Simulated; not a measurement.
## W: a failed or faulty run and its cure

System: W (C2/m, 6 atoms in the cell).
Method of run A: DFT, PBEsol, plane waves, PAW.

The structure derives from an entry of the Crystallography Open Database. Text and figures count atoms from 1; the logs count them from 0 in places.

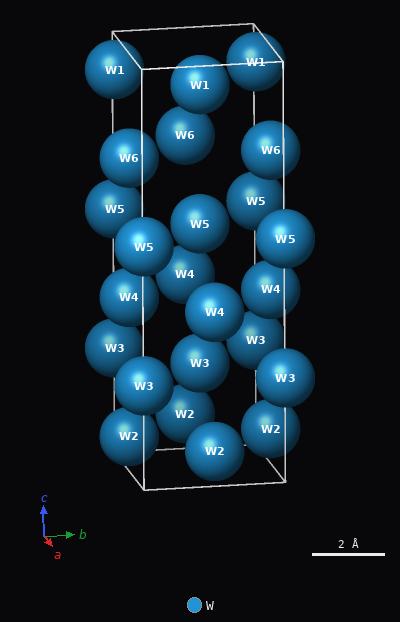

Figure 1. The input geometry (spheres-only view of the cell 2 times as large as that of the calculation, set on its symmetry axes, seen slightly off an axis; atoms are numbered from 1 in the order of the input). An atom can appear more than once, as a periodic image.

**Input, run A**
```yaml
crystal:
  lattice:
    - [-2.03, -2.03, 0.0]
    - [2.03, -2.03, 0.0]
    - [-0.338198, 0.0, 12.18]
  atoms:
    - { symbol: W, position: [-0.076356945, 0.076356945, 0.91665] }
    - { symbol: W, position: [0.4930597217, 0.5069402783, 0.0833166667] }
    - { symbol: W, position: [-0.0208236117, 0.0208236117, 0.2499833333] }
    - { symbol: W, position: [0.465293055, 0.534706945, 0.41665] }
    - { symbol: W, position: [-0.0485902783, 0.0485902783, 0.5833166667] }
    - { symbol: W, position: [0.4375263883, 0.5624736117, 0.7499833333] }
basis:
  ecutwfc: 420
kpoints:
  mp_grid: { grid: [16, 16, 4] }
hamiltonian:
  xc: pbesol
scf:
  occupations: { method: gaussian, width: 0.15 }
  max_iter: 100
output:
  forces: true
  eigenvalues: true
  stress: true
ecutwfc: 0.3
```

Command:
```bash
dft run input.yaml --threads 2 --pin off --max-ram 5120MiB --backend cpu --events-out ev --progress --plain --runs-dir out
```

Hardware: 2 threads of Arm Neoverse V1, 24 GiB of memory available, shared host.

**Output (run A)**
```
Error: YAML parse error: error: line 26 column 1: unknown field `ecutwfc`, expected one of crystal, accuracy, basis, kpoints, hamiltonian, magnetization, projection, total_charge, correlation, batch, efield, external_charges, scf, relax, neb, saddle, md, ramp, phonons, dielectric, real_time, elastic, magnetic_configurations, gw, evaluate, workflow, output, checkpoint, execution
  --> <input>:26:1
   |
24 |   eigenvalues: true
25 |   stress: true
26 | ecutwfc: 0.3
   | ^ unknown field `ecutwfc`, expected one of crystal, accuracy, basis, kpoints, hamiltonian, magnetization, projection, total_charge, correlation, batch, efield, external_charges, scf, relax, neb, saddle, md, ramp, phonons, dielectric, real_time, elastic, magnetic_configurations, gw, evaluate, workflow, output, checkpoint, execution
```

> What went wrong, and how is the input to be mended?

A setting was made wrong on purpose: a key of the basis section typed at the top level (`ecutwfc`). The program refused the input: “YAML parse error: error: line 26 column 1: unknown field `ecutwfc`, expected one of crystal, accuracy, basis, kpoints, hamiltonian, magnetization, projection, total_charge, correlation, batch, efield, external_charges, scf, relax, neb, saddle, md, ramp, phonons, dielectric, real_time, elastic, magnetic_configurations, …”

A run of the same system that converges differs from this input as follows (lines with − go, lines with + come):
```diff
-  max_iter: 100
-ecutwfc: 0.3
```

**Output, shortened to warnings, some set-up lines, iterations and results (run B)**
```
Basis set: ecut = 420 eV, 1953 PW (Γ), exchange–correlation on 40×40×180 points (8 copies of the dense FFT grid, shifted against one another)
Symmetry: 4 space group operations
k-points: 282 of 1024
Initial density: superposition of atomic densities (neutral atoms: chi_scale 0, normalization atom), corrected by the library's trained network
[...]
SCF iter   1: F=—  HF=-61536.266571 eV  |F-HF|=—  |Δ(HF+E_count)|=         —  Δρ=4.12e-3  dr2=2.70e-2  ethr=1.77e-3  ⟨swp⟩=4.2  Hψ=51682  notcnv=0
SCF iter   2: F=—  HF=-61536.264518 eV  |F-HF|=—  |Δ(HF+E_count)|=   2.05e-3  Δρ=2.36e-3  dr2=8.38e-3  ethr=3.22e-5  ⟨swp⟩=1.0  Hψ=16653  notcnv=0
SCF iter   3: F=—  HF=-61536.263909 eV  |F-HF|=—  |Δ(HF+E_count)|=   6.09e-4  Δρ=2.03e-4  dr2=2.29e-5  ethr=9.97e-6  ⟨swp⟩=1.2  Hψ=14000  notcnv=0
SCF iter   4: F=—  HF=-61536.263910 eV  |F-HF|=—  |Δ(HF+E_count)|=   1.63e-6  Δρ=4.00e-5  dr2=1.04e-6  ethr=2.72e-8  ⟨swp⟩=3.0  Hψ=29723  notcnv=0
SCF iter   5: F=-61536.263910 eV  HF=-61536.263910 eV  |F-HF|=1.82e-8  |Δ(HF+E_count)|=   1.31e-7  Δρ=9.74e-6  dr2=6.14e-8  ethr=1.24e-9  ⟨swp⟩=2.1  Hψ=18093  notcnv=0
SCF iter   6: F=-61536.263910 eV  HF=-61536.263910 eV  |F-HF|=1.05e-9  |Δ(HF+E_count)|=   9.94e-9  Δρ=1.51e-6  dr2=2.38e-9  ethr=7.31e-11  ⟨swp⟩=6.8  Hψ=51959  notcnv=0
SCF 1 converged in 6 iterations: F = -61536.263910 eV  dr2 = 2.38e-9
SCF converged after 6 iterations
Free energy (F): -61536.263910 eV
Harris-Foulkes:  -61536.263910 eV  (|F-HF|=1.05e-9)
Internal energy: -61536.183058 eV  (E = F + TS)
E sigma→0 (E₀):  -61536.223484 eV
Entropy (-TS):   -0.080852 eV (-13.475 meV/atom)
Fermi energy:    20.678447 eV
--- Per-component energies (eV) ---
  E_band       = -603.691734
  E_kinetic    = 2688.845357
  E_local      = -3850.021646  (includes V_loc(G=0)·N_el)
  E_nonlocal   = 19.762118
  E_hartree    = 1361.903676
  E_xc         = -1585.574950
  E_vxc        = -1424.391965  (∫ρ·V_xc dr)
  E_paw        = -50615.558574  (= ΣΔE_a)
  E_vpaw       = -761.692618  (= ΣTr[D̂ρ^β])
  E_aug_tail   = -0.000338  (compensation charges beyond the density's cutoff)
  E_ewald      = -9556.869453
  E_core_change = 1.330753  (= ΣΔE_core)
  E_smearing   = -0.080852  (= −TS)
  E_closure    = -0.000000  (closes the sum)
  Σ components = -61536.263910   (vs F -61536.263910, Δ=0.00e0)
--- Forces (eV/Å), atoms counted from 1 ---
  atom   1  W     -0.51554092     0.00000000     0.19873139
  atom   2  W      0.51554092     0.00000000    -0.19873139
  atom   3  W     -0.19472701     0.00000000     0.14880174
  atom   4  W     -0.10091074     0.00000000     0.04384732
  atom   5  W      0.10091074     0.00000000    -0.04384732
  atom   6  W      0.19472701     0.00000000    -0.14880174
  max |Σ_I F_I| component: 5.55e-17 eV/Å
--- Stress (GPa, compression-positive) ---
      -12.984439       0.000000      -1.543129
        0.000000     -11.241287       0.000000
       -1.543129       0.000000     -11.476337
  P = ⅓ Tr σ = -11.9007 GPa (-119.007 kbar)
```

**The two runs side by side**

```tsv
quantity	run A	run B
outcome	refused	converged
free energy per atom (eV)	–	−10256.0440
gap on the mesh (eV)	–	0.00
pressure (GPa)	–	−11.90
volume per atom (Å³)	–	16.73
largest force (eV/Å)	–	0.553
SCF iterations	–	6
irreducible k-points	–	282
plane waves at Γ	–	1953
```

Notes on run B: Spin–orbit coupling is left out, which matters for W. The cell is under a tension of 11.9 GPa at this level, so it is not at its volume of zero pressure.
